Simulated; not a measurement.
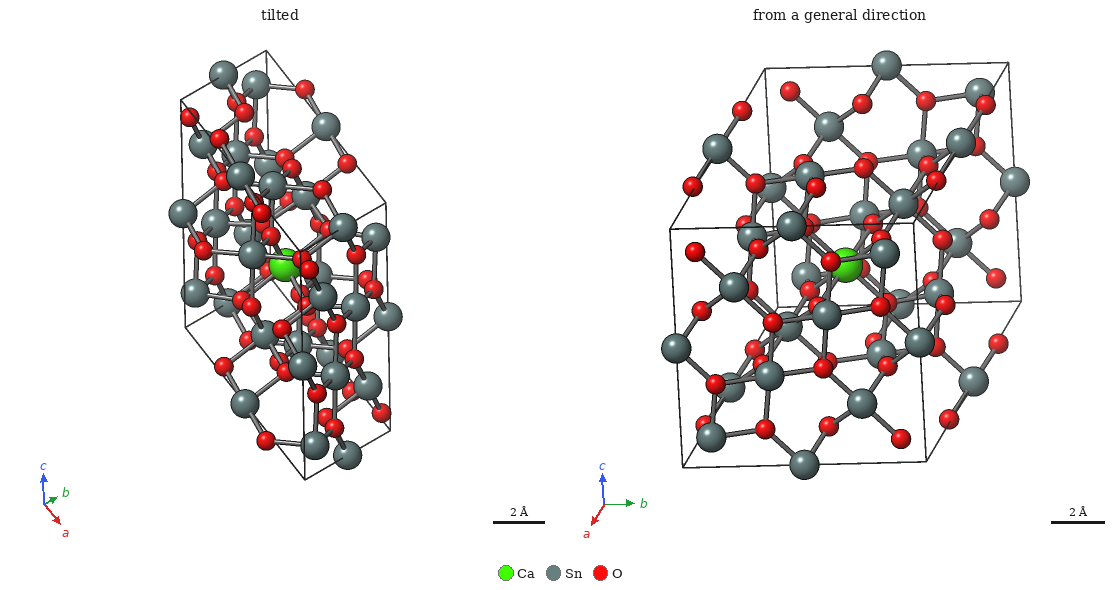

We look at a ball-and-stick model of the crystal slightly off an axis and from a general direction. Thin lines show the supercell, with boundary atoms drawn in all their periodic places. The host is SnO2, in a cell of 48 sites, and the cell is neutral.

Which defect is modelled here, and what are its neighbours?

Answer. Calcium on a tin site (a substitutional impurity). It is bonded to six O in a distorted octahedral arrangement at about 2.2 Å.

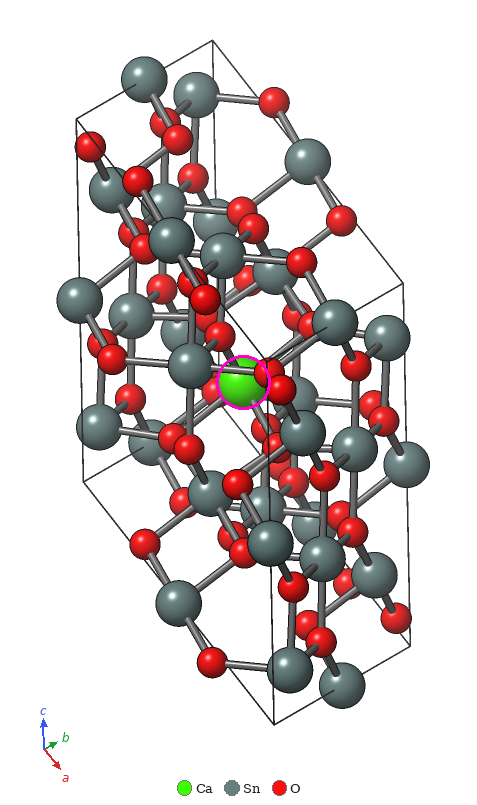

The same cell with a ring at the defect's site.

The atoms were relaxed in the host's cell with the program, DFT PBE, scalar-relativistic, plane waves, PAW.

The PBE relaxation behind this (48 atoms in its input) took 2.8 min on 4 threads of AMD EPYC 7R43 (Zen 3), with a peak memory of 2.3 GiB. The machine was shared, so the time is rough. The program was a development build.
